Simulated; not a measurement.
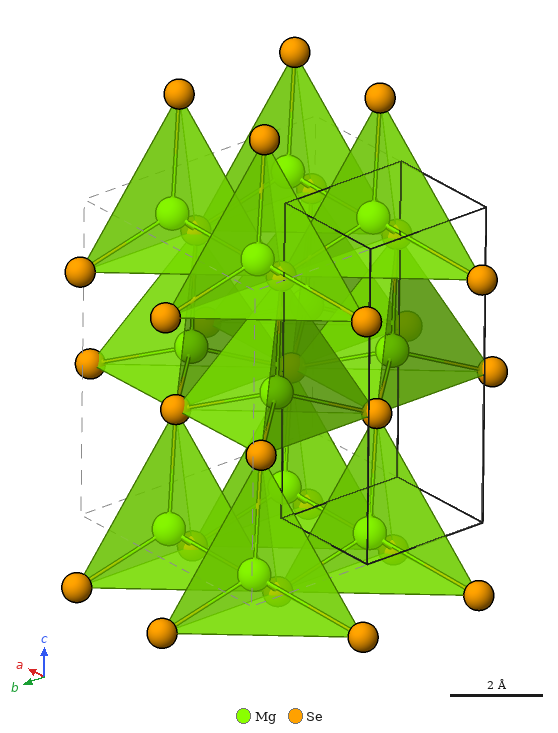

Shown here is a polyhedral view of the crystal, taken from a general direction. Solid lines give the simulation cell, repeated here 2×2×1 times. Some atoms of the next cells are drawn as well.

This input was run:
```yaml
crystal:
  lattice:
    - [4.2853802269, 0.0778860701, -0.0521351201]
    - [-2.0752387982, 3.7462273609, 0.0155020153]
    - [-0.0841864652, -0.0197003145, 7.1910919732]
  atoms:
    - { symbol: Mg, position: [0.6426314259, 0.3243724669, 0.4959313288] }
    - { symbol: Mg, position: [0.3900456026, 0.6899140373, 1.0028584161] }
    - { symbol: Se, position: [0.6316935012, 0.3035294338, 0.8631020429] }
    - { symbol: Se, position: [0.3356281026, 0.6821813267, 0.3881082122] }
basis:
  ecutwfc: 420
kpoints:
  mp_grid: { grid: [9, 9, 4] }
hamiltonian:
  xc: pbe
scf:
  occupations: { method: gaussian, width: 0.02 }
output:
  forces: true
  stress: true
  eigenvalues: true
```
Run as:
```sh
dft run input.yaml --threads 1 --pin off --max-ram 1331MiB --backend cpu --events-out ev --progress --plain --runs-dir out
```

Setup: unnamed code, DFT PBE, scalar-relativistic, plane waves, PAW; 420 eV cutoff, k-points on a 9×9×4 grid, Gaussian smearing of 0.02 eV, no spin polarisation.

### Does it come out as a metal, or with a gap?

A semiconductor at this level, with a gap of 1.90 eV on the k-mesh (the true edges may lie between mesh points, so the gap can be somewhat smaller).

### State the hydrostatic pressure.

The computed pressure is -2.1 GPa (stretched: it would shrink). The stress isn't hydrostatic: its largest component is 3.5 GPa in size.

The structure comes from a structure listed in the Materials Project. The cell was then strained or its atoms displaced on purpose. It went into a calculation with the program.

At this level of theory the cell isn't at rest (force components up to 0.7 eV/Å), so its distances can differ from those at equilibrium, the more so the softer the solid.

The PBE single point behind this (4 atoms in its input) took 20 s of wall time on one thread (processor not recorded). The program was a development build.
